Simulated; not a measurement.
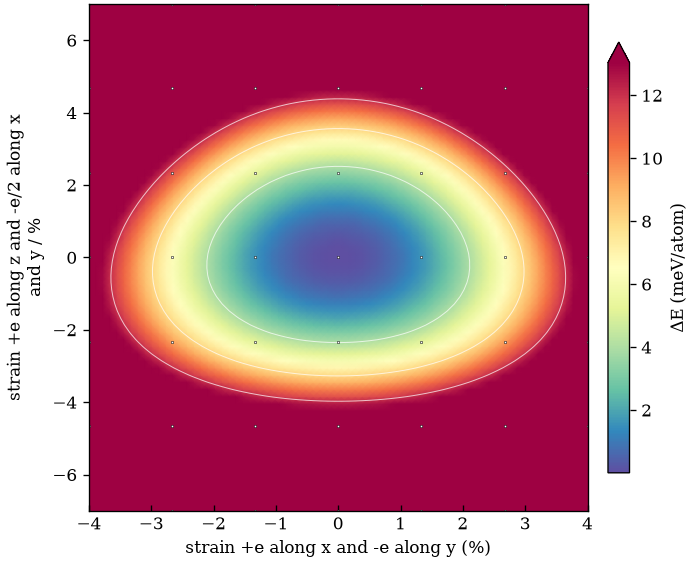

Al2Cu (Fm-3m, No. 225; 3 atoms in the cell). The energy is mapped over two homogeneous strains. First axis: strain +e along x and -e along y. Second axis: strain +e along z and -e/2 along x and y. Nothing is relaxed (symmetry fixes all fractional coordinates). Grid: 7 × 7 points; 28 points were computed and 21 follow by symmetry. Points are written as (first, second). Energies are in meV/atom, from the lowest grid point. Method: DFT PBE, scalar-relativistic, plane waves, PAW. Settings: cutoff 520 eV, k-mesh 14×14×14, gaussian smearing 0.15 eV, no spin polarisation.

The picture shows a smooth colour map with a few white contour lines, dots at the grid points, one colour for all values above the top of the scale. Between grid points the surface is interpolated.

> Where is the minimum, and how stiff is the crystal against these two strains (in GPa)?

The interpolated minimum is at 0.0 % and 0.0 %. Divided by the cell volume of 48.3 Å³, the second derivatives of the energy there are about 173 GPa along the first strain and 130 GPa along the second, with a cross term of about 0 GPa (clamped ions). Round the minimum the two coordinates are nearly uncoupled.

PAW datasets: the set soft_1.

Timing: the run behind this (3 atoms in its input) took 13 min on 2 threads of Arm Neoverse N1. Launch command: `dft run input.yaml --threads 2 --pin off --max-ram 4096MiB --backend cpu --events-out ev --progress --plain --runs-dir out`. The host was shared, so the time is rough. The program was a development build.
